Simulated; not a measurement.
Input structure:

```cif
data_structure
_symmetry_space_group_name_H-M 'C m'
_symmetry_Int_Tables_number 8
_cell_length_a 6.3682
_cell_length_b 11.0353
_cell_length_c 6.0624
_cell_angle_alpha 90.000
_cell_angle_beta 90.442
_cell_angle_gamma 90.000
_cell_volume 426.02
loop_
_atom_site_label
_atom_site_type_symbol
_atom_site_symmetry_multiplicity
_atom_site_Wyckoff_symbol
_atom_site_fract_x
_atom_site_fract_y
_atom_site_fract_z
_atom_site_occupancy
Zr1 Zr 2 a 0.67307 0.00000 0.99581 1
Zr2 Zr 4 b 0.16332 0.16675 0.99545 1
S1 S 4 b 0.33028 0.33202 0.76158 1
Se1 Se 2 a 0.33416 0.00000 0.73169 1
Se2 Se 4 b 0.00064 0.33442 0.26305 1
S2 S 2 a 0.00428 0.00000 0.23236 1
```

> Summarise the structure in words.

Composition: ZrSeS. The structure has Cm (No. 8) symmetry and a base-centred monoclinic lattice. The cell has 18 atoms, namely 6 Zr, 6 Se, 6 S. Zr sits among three Se and three S in an octahedral arrangement (2.67 to 2.68 Å to Se, 2.54 to 2.55 Å to S). S is coordinated by three Zr in a trigonal pyramidal arrangement at 2.54 to 2.55 Å. Each Se atom is coordinated by three Zr in a trigonal pyramidal arrangement at 2.67 to 2.68 Å. Some metal-metal contacts may not be counted. The contacts within bonding distance build ZrSeS layers parallel to (001).

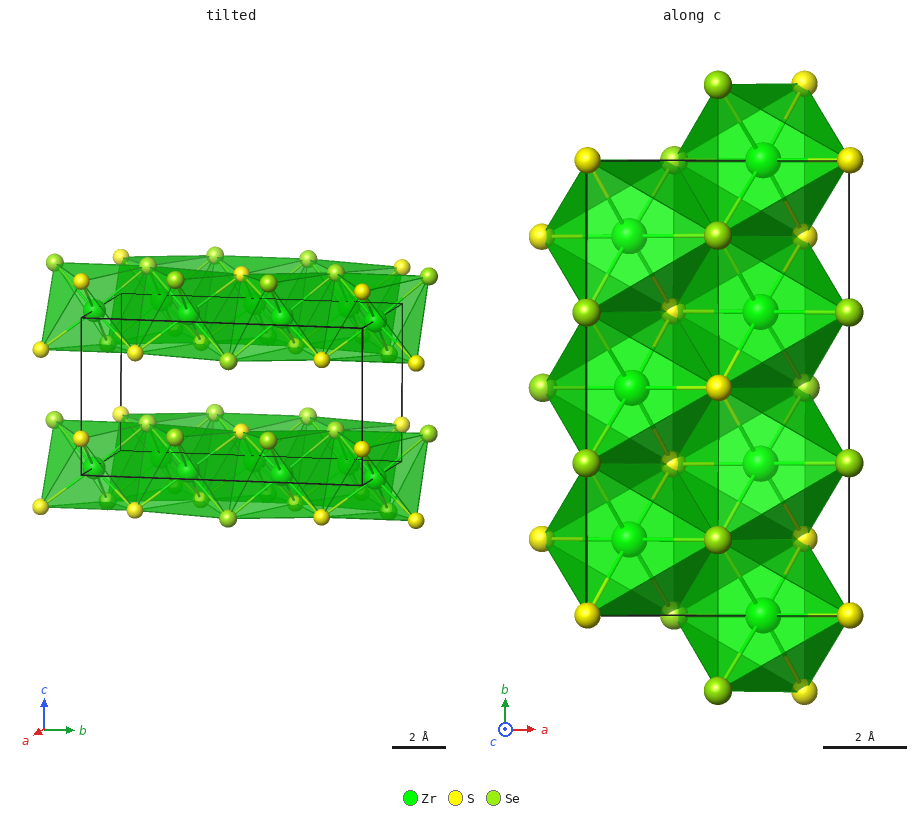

Drawn in the polyhedral manner and seen slightly off an axis and along the c axis. Lines trace the edges of the conventional unit cell. A few atoms beyond the faces are included.

Its origin is a structure listed in the Materials Project, with elements exchanged, so it need not be a known form of the compound. A relaxation with the program, DFT PBEsol, scalar-relativistic, plane waves, PAW gave the geometry drawn.

The PBEsol cell relaxation behind this (9 atoms in its input) took 3.2 min (wall time) on 2 threads of virtual AMD Turin (Zen 5), with a peak memory of 1 GiB. The command was `dft run input.yaml --threads 2 --pin off --max-ram 5120MiB --backend cpu --events-out ev --progress --plain --runs-dir out`. The host was shared, so the time is rough. The program was a development build.
